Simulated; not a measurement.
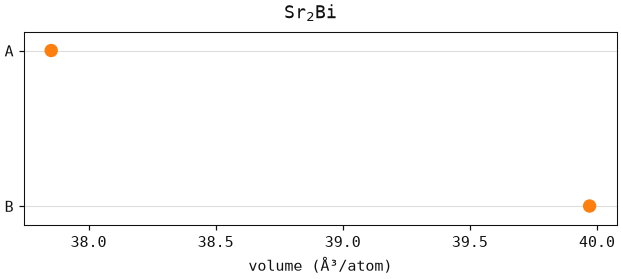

Plotted: volume by functional for Sr₂Bi, space group I4/mmm (No. 139). The labels are replaced by letters. In alphabetical order the cases are: PBE; PBEsol.

The cell holds 6 atoms.

How it was computed, with an electronic-structure code: volume and cell lengths of one structure relaxed by several density functionals; plane waves with PAW datasets, Γ-centred k mesh. All runs: no spin polarisation.

- occupations: Gaussian
- smearing width: 0.1 eV

The space group named is that of the starting cell.

Q: Which letter stands for which functional?

A: A: PBEsol (37.9 Å³/atom); B: PBE (40.0 Å³/atom).

Cost: of two of the runs behind this, the shorter needed 2.7 min of wall time and the longer 5.7 min, on one thread of Arm Neoverse V1. Shared hosts; development build.
